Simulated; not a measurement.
Geometry relaxation, with input and output: SnS₂

SnS₂ (P-3m1, 3 atoms in the cell), computed with DFT, PBE, dispersion d3bj, paw_fr, spin-orbit coupling.

The structure derives from an entry of the Crystallography Open Database. The run did not end well. Figures and captions count atoms from 1; the log counts them from 0 in places.

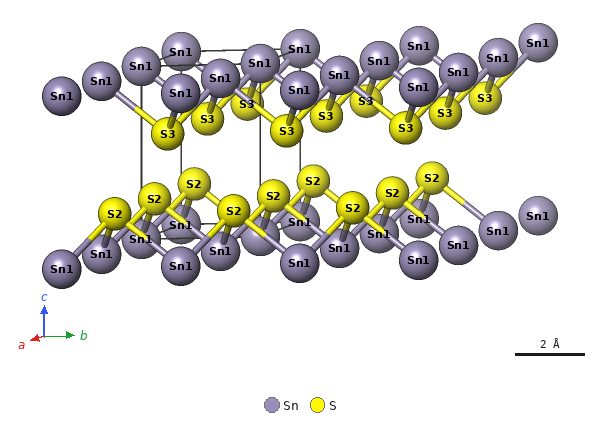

Fig. 1: The starting structure (ball-and-stick view of the cell of the calculation, repeated 3 × 3 × 1, seen slightly off an axis; atoms are numbered from 1 in the order of the input).

**Input file**
```yaml
crystal:
  lattice:
    - [3.5618951056, 0.0, 0.0]
    - [-1.7809475528, 3.0846916471, 0.0]
    - [0.0, 0.0, 5.1302910291]
  atoms:
    - { symbol: Sn, position: [0.0, 0.0, 0.0] }
    - { symbol: S, position: [0.6666666667, 0.3333333333, 0.2861116238] }
    - { symbol: S, position: [0.3333333333, 0.6666666667, 0.7138883762] }
basis:
  ecutwfc: 420
kpoints:
  mp_grid: { grid: [12, 12, 8] }
hamiltonian:
  xc: pbe
  dispersion: d3bj
  pseudopotentials: { kind: paw_fr }
scf:
  occupations: { method: fixed }
  initial_density: { chi_scale: 0.3 }
  n_extra_bands: 32
output:
  forces: true
  eigenvalues: true
  stress: true
relax:
  adjacent_minimum: "off"
  f_tol: 0.001
  max_steps: 60
  cell: { stress_tol: 0.02, p_target: 11.0 }
magnetization:
  noncollinear: true
  spin_orbit: true
```

Machine: 1 thread of Intel Xeon (Sapphire Rapids), 32 GiB of memory available, shared host.

Launch command:
```bash
dft run input.yaml --threads 1 --pin off --max-ram 3072MiB --backend cpu --events-out ev --progress --plain --runs-dir out
```

**Log**
```
scf.n_extra_bands = 32 over 26 filled bands (N_el = 26.0): the run solves 58 bands
Engine: dft, x86_64-unknown-linux-gnu
Pseudopotentials: kind: paw_fr
Pseudopotential: Sn, paw_fr, valence charge 14, recommended cutoff 420 eV (normal), Sn.paw#standard-fr
Pseudopotential: S, paw_fr, valence charge 6, recommended cutoff 420 eV (normal), S.paw#standard-fr
Functional definition: PBE
  parameter kappa = 0.804
  parameter beta = 0.06672455060314922
  exchange = pbe_x(kappa = kappa, mu = beta*pi^2/3)
  correlation = pbe_c(beta = beta)
non-collinear run that drives no moment, with spin-orbit: no starting moment large enough to seed its density (crystal.atoms[].spin), no starting occupations that ask for one, no magnetisation constraint and no magnetic field, so the semilocal B_xc is pinned to zero
Crystal: 3 atoms, lattice volume = 56.368 Å³
Basis set: ecut = 420 eV, 1091 PW (Γ), exchange–correlation on 48×48×72 points (8 copies of the dense FFT grid, shifted against one another)
Bands: 58, of which v1, the nominal top of the filled ones, is band 26 counted from 1 (25 counted from 0)
Symmetry: 12 space group operations + 12 with time reversal
Magnetic group: BNS 164.86 (UNI 1316), of the structure as read, at distance tolerance 3.8e-5 Å
k-points: 131 of 1152
Projection manifold: j_resolved (fully-relativistic pseudo-atomic orbitals)
Non-local potential: Sn, projectors of the file, l = 0: 2, l = 1: 4, l = 2: 4, l = 3: 4
Non-local potential: S, projectors of the file, l = 0: 2, l = 1: 4, l = 2: 4
PAW form: soft (Blöchl's): semilocal exchange-correlation on the pseudo side does not see the compensation charge
PAW one-centre angular grid: Sn, 590 points (default); XC on 64 Gauss nodes
PAW one-centre angular grid: S, 110 points (default); XC on 64 Gauss nodes
Initial density: superposition of atomic densities (chi_scale 0.3, normalization cell, long waves kept (reshape's long-wave potential 0.11 eV rms))
Initial wavefunctions: pseudopotential atomic-orbital guess
Functional: x = pbe(κ = 0.804, μ = 0.2195149727645171), c = pbe(β = 0.06672455060314922)
SCF iter   1: F=—  HF=-7834.469326 eV  |F-HF|=—  |Δ(HF+E_count)|=         —  Δρ=6.89e-2  dr2=7.63e0  dr2_m=0.00e0 (ungated)  ethr=3.10e-3  |M|=0.00e0 ∫|m|=0.00e0 μB  |m|>n=0.0e0 m-floor=0.0e0 τ_xc=0.0e0  β_m=0.30  ⟨swp⟩=4.2  Hψ=14019  notcnv=0  defer=3594
preconditioner: auto → Resta (q_TF=auto, 2.398 Å⁻¹)  ε∞=2.3  [insulator: Δε(μ)=0.076 eV  Ē_g=17.083 eV  n_scr=20 (ndim 8)  ℏωp=19.8 eV  f_vac=0.000  ε∞_Penn≈2.3]
spin=Noncollinear: Resta preconditioning applied to the charge; magnetization (m_x, m_y, m_z) channels mix plain (no charge-response kernel on spin).
SCF iter   2: F=—  HF=-7832.749644 eV  |F-HF|=—  |Δ(HF+E_count)|=    1.72e0  Δρ=3.57e-2  dr2=1.57e0  dr2_m=0.00e0 (ungated)  ethr=3.10e-3  |M|=0.00e0 ∫|m|=0.00e0 μB  |m|>n=0.0e0 m-floor=0.0e0 τ_xc=0.0e0  β_m=0.42  ⟨swp⟩=3.4  Hψ=6596  notcnv=0  defer=3610
SCF iter   3: F=—  HF=-7832.284907 eV  |F-HF|=—  |Δ(HF+E_count)|=   4.65e-1  Δρ=1.20e-2  dr2=6.73e-2  dr2_m=0.00e0 (ungated)  ethr=3.10e-3  |M|=0.00e0 ∫|m|=0.00e0 μB  |m|>n=0.0e0 m-floor=0.0e0 τ_xc=0.0e0  β_m=0.66  ⟨swp⟩=3.8  Hψ=4452  notcnv=0  defer=3646
SCF iter   4: F=—  HF=-7832.251743 eV  |F-HF|=—  |Δ(HF+E_count)|=   3.32e-2  Δρ=1.40e-3  dr2=1.20e-3  dr2_m=0.00e0 (ungated)  ethr=2.59e-4  |M|=0.00e0 ∫|m|=0.00e0 μB  |m|>n=0.0e0 m-floor=0.0e0 τ_xc=0.0e0  β_m=0.66  ⟨swp⟩=3.0  Hψ=5472  notcnv=0  defer=3662
SCF iter   5: F=—  HF=-7832.252166 eV  |F-HF|=—  |Δ(HF+E_count)|=   4.23e-4  Δρ=5.50e-4  dr2=1.46e-4  dr2_m=0.00e0 (ungated)  ethr=4.63e-6  |M|=0.00e0 ∫|m|=0.00e0 μB  |m|>n=0.0e0 m-floor=0.0e0 τ_xc=0.0e0  β_m=0.83  ⟨swp⟩=2.3  Hψ=3326  notcnv=0  defer=3668
SCF iter   6: F=—  HF=-7832.252368 eV  |F-HF|=—  |Δ(HF+E_count)|=   2.02e-4  Δρ=9.18e-5  dr2=3.45e-6  dr2_m=0.00e0 (ungated)  ethr=5.62e-7  |M|=0.00e0 ∫|m|=0.00e0 μB  |m|>n=0.0e0 m-floor=0.0e0 τ_xc=0.0e0  β_m=0.82  ⟨swp⟩=2.0  Hψ=3389  notcnv=0  defer=3668
SCF iter   7: F=—  HF=-7832.252374 eV  |F-HF|=—  |Δ(HF+E_count)|=   5.59e-6  Δρ=2.33e-5  dr2=2.80e-7  dr2_m=0.00e0 (ungated)  ethr=1.33e-8  |M|=0.00e0 ∫|m|=0.00e0 μB  |m|>n=0.0e0 m-floor=0.0e0 τ_xc=0.0e0  β_m=0.91  ⟨swp⟩=2.0  Hψ=4090  notcnv=0  defer=3442
SCF iter   8: F=-7832.252375 eV  HF=-7832.252375 eV  |F-HF|=1.66e-8  |Δ(HF+E_count)|=   5.92e-7  Δρ=4.15e-6  dr2=7.99e-9  dr2_m=0.00e0 (ungated)  ethr=3.85e-10  |M|=0.00e0 ∫|m|=0.00e0 μB  |m|>n=0.0e0 m-floor=0.0e0 τ_xc=0.0e0  ⟨swp⟩=15.3  Hψ=29280  notcnv=0
SCF 1 converged in 8 iterations: F = -7832.252375 eV  dr2 = 7.99e-9
  greatest PAW one-centre occupation: 0.993 electrons in one spin orbital (limit 2), on the Sn atom at site 0 (counted from 0), in its partial waves of l = 2
relax step   1: F+E_penalty+E_count = -7832.25237456 eV  Δ(F+E_penalty+E_count) = +0.000e0 eV  max|allowed force component| = 2.364e-3 eV/Å  Δτ_max = 0.0000 Å  P = +10.941 GPa  Ω = 56.368 Å³  (8 SCF iters, dr2 threshold 1.00e-7 eV, accepted)
Crystal: 3 atoms, lattice volume = 56.309 Å³
Projection manifold: j_resolved (fully-relativistic pseudo-atomic orbitals)
Initial density: handed on by an earlier stage of this run
Initial wavefunctions: those handed on with the density
iter 1 solved again at ethr=5.67e-8 eV; its pass at ethr=3.10e-3 eV (dr2=1.47e-5 eV) is discarded
SCF iter   1: F=—  HF=-7832.248312 eV  |F-HF|=—  |Δ(HF+E_count)|=         —  Δρ=8.45e-5  dr2=1.35e-5  dr2_m=0.00e0 (ungated)  ethr=5.67e-8  |M|=0.00e0 ∫|m|=0.00e0 μB  |m|>n=0.0e0 m-floor=0.0e0 τ_xc=0.0e0  β_m=0.30  ⟨swp⟩=2.0  Hψ=12706  notcnv=0  defer=3404
preconditioner: auto → Resta (q_TF=auto, 2.399 Å⁻¹)  ε∞=2.2  [insulator: Δε(μ)=0.401 eV  Ē_g=22.946 eV  n_scr=20 (ndim 8)  ℏωp=25.2 eV  f_vac=0.001  ε∞_Penn≈2.2]
spin=Noncollinear: Resta preconditioning applied to the charge; magnetization (m_x, m_y, m_z) channels mix plain (no charge-response kernel on spin).
SCF iter   2: F=—  HF=-7832.248311 eV  |F-HF|=—  |Δ(HF+E_count)|=   1.24e-6  Δρ=4.73e-5  dr2=3.21e-6  dr2_m=0.00e0 (ungated)  ethr=5.21e-8  |M|=0.00e0 ∫|m|=0.00e0 μB  |m|>n=0.0e0 m-floor=0.0e0 τ_xc=0.0e0  β_m=0.43  ⟨swp⟩=1.9  Hψ=2508  notcnv=0  defer=3404
SCF iter   3: F=—  HF=-7832.248308 eV  |F-HF|=—  |Δ(HF+E_count)|=   2.75e-6  Δρ=1.80e-5  dr2=1.99e-7  dr2_m=0.00e0 (ungated)  ethr=1.23e-8  |M|=0.00e0 ∫|m|=0.00e0 μB  |m|>n=0.0e0 m-floor=0.0e0 τ_xc=0.0e0  β_m=0.66  ⟨swp⟩=2.0  Hψ=2784  notcnv=0  defer=3404
SCF iter   4: F=-7832.248308 eV  HF=-7832.248308 eV  |F-HF|=6.90e-9  |Δ(HF+E_count)|=   3.27e-8  Δρ=2.98e-6  dr2=5.53e-9  dr2_m=0.00e0 (ungated)  ethr=5.14e-11  |M|=0.00e0 ∫|m|=0.00e0 μB  |m|>n=0.0e0 m-floor=0.0e0 τ_xc=0.0e0  ⟨swp⟩=7.6  Hψ=22349  notcnv=0
SCF 2 converged in 4 iterations: F = -7832.248308 eV  dr2 = 5.53e-9
relax step   2: F+E_penalty+E_count = -7832.24830846 eV  Δ(F+E_penalty+E_count) = +4.066e-3 eV  max|allowed force component| = 1.070e-3 eV/Å  Δτ_max = 0.0007 Å  P = +11.052 GPa  Ω = 56.309 Å³  energy of the carried Pulay correction = +2.224e-5 eV  (4 SCF iters, dr2 threshold 1.34e-8 eV, accepted)
```

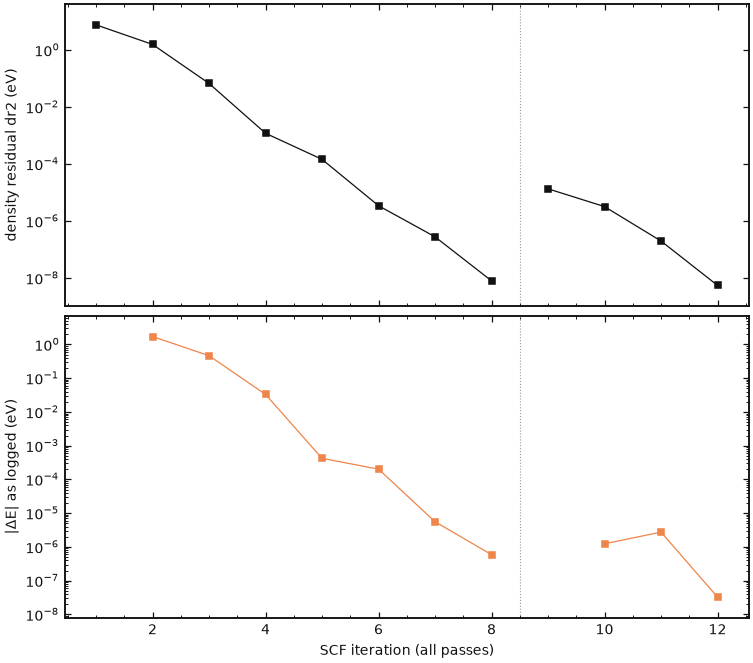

Fig. 2: Convergence of the self-consistent field: density residual dr2 and size of the energy change against the SCF iteration. The dotted lines part the SCF passes of the relaxation: geometry steps, rejected trials and re-solves on a re-selected basis. The passes take 8 and 4 iterations.

```
Step cancelled. What follows is not a result of the run: it is the report of the last solve that finished, which converged after 4 SCF iterations.
Magnetization: |M| = 0.0000 μB,  M = (+0.0000, +0.0000, +0.0000) μB
Absolute magnetization: 0.0000 μB (∫|m|)
  site 0: m = (+0.0000, +0.0000, +0.0000) μB, |m| = 0.0000 μB  (R = 1.04 Å)
  site 1: m = (+0.0000, +0.0000, +0.0000) μB, |m| = 0.0000 μB  (R = 1.04 Å)
  site 2: m = (+0.0000, +0.0000, +0.0000) μB, |m| = 0.0000 μB  (R = 1.04 Å)
Free energy (F): -7832.248308 eV
Harris-Foulkes:  -7832.248308 eV  (|F-HF|=6.90e-9)
Internal energy: -7832.248308 eV  (E = F + TS)
E sigma→0 (E₀):  -7832.248308 eV
Fermi energy:    10.127462 eV
--- Per-component energies (eV) ---
  E_band       = -51.976805
  E_kinetic    = 406.704777
  E_local      = -1196.505031  (includes V_loc(G=0)·N_el)
  E_nonlocal   = 27.861487
  E_hartree    = 678.796099
  E_xc         = -577.632438
  E_vxc        = -272.470507  (∫ρ·V_xc dr)
  E_paw        = -5345.675950  (= ΣΔE_a)
  E_vpaw       = -375.158540  (= ΣTr[D̂ρ^β])
  E_aug_tail   = 0.000003  (compensation charges beyond the density's cutoff)
  E_ewald      = -1824.595063
  E_disp       = -1.202193  (pairwise vdW)
  E_smearing   = -0.000000  (= −TS)
  E_closure    = -0.000000  (closes the sum)
  Σ components = -7832.248308   (vs F -7832.248308, Δ=0.00e0)
--- Forces (eV/Å), atoms counted from 1 ---
  atom   1  Sn    -0.00000000     0.00000000     0.00000000
  atom   2  S     -0.00000000    -0.00000000    -0.00106986
  atom   3  S      0.00000000     0.00000000     0.00106986
  max |Σ_I F_I| component: 1.85e-17 eV/Å
--- Stress (GPa, compression-positive) ---
       10.997720      -0.000000       0.000000
        0.000000      10.997720      -0.000000
        0.000000      -0.000000      10.980058
  P = ⅓ Tr σ = 10.9918 GPa (109.918 kbar)
--- Band table (eV; the first three rows and the last of 131) ---
  k-point 0: bands = ["-12.2553", "-12.2553", "-12.2177", "-12.2177", "-11.2488", "-11.2488", "-11.1886", "-11.1886", "-11.1814", "-11.1814", "-5.3704", "-5.3704", "-2.4169", "-2.4169", "2.6188", "2.6188", "8.5361", "8.5361", "8.5763", "8.5763", "8.5808", "8.5808", "8.7384", "8.7384", "10.0677", "10.0677", "11.6180", "11.6180", "12.9129", "12.9129", "14.9176", "14.9176", "15.3107", "15.3107", "18.6669", "18.6669", "19.2405", "19.2405", "19.2458", "19.2458", "19.6104", "19.6104", "19.6400", "19.6400", "20.4140", "20.4140", "20.6167", "20.6167", "20.8089", "20.8089", "22.1587", "22.1587", "24.1444", "24.1444", "24.5869", "24.5869", "29.2273", "29.2273"]
  k-point 1: bands = ["-12.2553", "-12.2553", "-12.2177", "-12.2177", "-11.2487", "-11.2487", "-11.1886", "-11.1886", "-11.1813", "-11.1813", "-5.3060", "-5.3060", "-2.6070", "-2.6070", "2.9115", "2.9115", "8.3929", "8.3929", "8.4948", "8.4948", "8.7501", "8.7501", "8.8534", "8.8534", "9.5242", "9.5242", "11.9996", "11.9996", "12.9833", "12.9833", "14.7674", "14.7674", "15.1543", "15.1543", "18.3964", "18.3964", "18.7741", "18.7741", "18.7790", "18.7790", "19.9334", "19.9334", "19.9578", "19.9578", "20.6372", "20.6372", "21.1660", "21.1660", "21.2664", "21.2664", "22.4340", "22.4340", "23.1849", "23.1849", "26.0902", "26.0902", "28.4999", "28.4999"]
  k-point 2: bands = ["-12.2553", "-12.2553", "-12.2175", "-12.2175", "-11.2486", "-11.2486", "-11.1887", "-11.1887", "-11.1810", "-11.1810", "-5.1193", "-5.1193", "-3.0579", "-3.0579", "3.6654", "3.6654", "8.2618", "8.2618", "8.3972", "8.3972", "8.5000", "8.5000", "8.9533", "8.9533", "9.0239", "9.0239", "12.5617", "12.5617", "13.1605", "13.1605", "14.4454", "14.4454", "14.8222", "14.8222", "17.7478", "17.7478", "18.1612", "18.1612", "18.1645", "18.1645", "20.7024", "20.7024", "20.7842", "20.7842", "20.8068", "20.8068", "21.8384", "21.8384", "22.2634", "22.2634", "22.3921", "22.3921", "23.9526", "23.9526", "27.0211", "27.0211", "27.1397", "27.1397"]
  k-point 130: bands = ["-12.2417", "-12.2417", "-12.2341", "-12.2341", "-11.2412", "-11.2412", "-11.2266", "-11.2266", "-11.1494", "-11.1494", "-2.3080", "-2.3080", "-2.2882", "-2.2882", "2.0511", "2.0511", "4.1957", "4.1957", "4.2731", "4.2731", "4.7925", "4.7925", "9.5939", "9.5939", "9.6150", "9.6150", "13.2462", "13.2462", "14.3760", "14.3760", "14.6031", "14.6031", "16.0767", "16.0767", "18.0380", "18.0380", "19.3661", "19.3661", "19.3875", "19.3875", "19.6964", "19.6964", "21.2171", "21.2171", "21.2952", "21.2952", "26.2989", "26.2989", "26.4401", "26.4401", "27.6459", "27.6459", "28.8886", "28.8886", "28.9013", "28.9013", "29.2408", "29.2408"]
End of that report.
Error: SIGTERM received: cancelled by the caller after 2 completed ionic steps
```

**Trajectory as extended XYZ (Å, eV, eV/Å), 2 frames, from step=1 to step=2**
```
3
Lattice="3.5619 0.0000 0.0000 -1.7809 3.0847 0.0000 0.0000 0.0000 5.1303" Properties=species:S:1:pos:R:3:forces:R:3 step=1 energy=-7832.25238 pressure_GPa=10.94
Sn    0.0000    0.0000    0.0000    0.0000   0.0000   0.0000
S     1.7809    1.0282    1.4678    0.0000   0.0000  -0.0024
S     0.0000    2.0565    3.6625    0.0000   0.0000   0.0024
3
Lattice="3.5611 0.0000 0.0000 -1.7805 3.0840 0.0000 0.0000 0.0000 5.1273" Properties=species:S:1:pos:R:3:forces:R:3 step=2 energy=-7832.24831 pressure_GPa=11.05
Sn    0.0000    0.0000    0.0000    0.0000   0.0000   0.0000
S     1.7805    1.0280    1.4677    0.0000   0.0000  -0.0011
S     0.0000    2.0560    3.6596    0.0000   0.0000   0.0011
```

**What the run reported**

```csv
quantity,value
outcome,stopped at the time limit
space group (tolerance 0.01 Å),P-3m1 (164)
final cell,"a = 3.561 Å, b = 3.561 Å, c = 5.127 Å, α = 90.00°, β = 90.00°, γ = 120.00°"
wall time,77 s
peak memory,0.95 GiB
```

**Diagnosis**

Settings chosen away from the usual ones: scf.initial_density.chi_scale set to 0.3; scf.n_extra_bands set to 32; hamiltonian.pseudopotentials set to {"kind": "paw_fr"}; magnetization set to {"noncollinear": true, "spin_orbit": true}. The run was cut off by its time limit, so the output is incomplete.
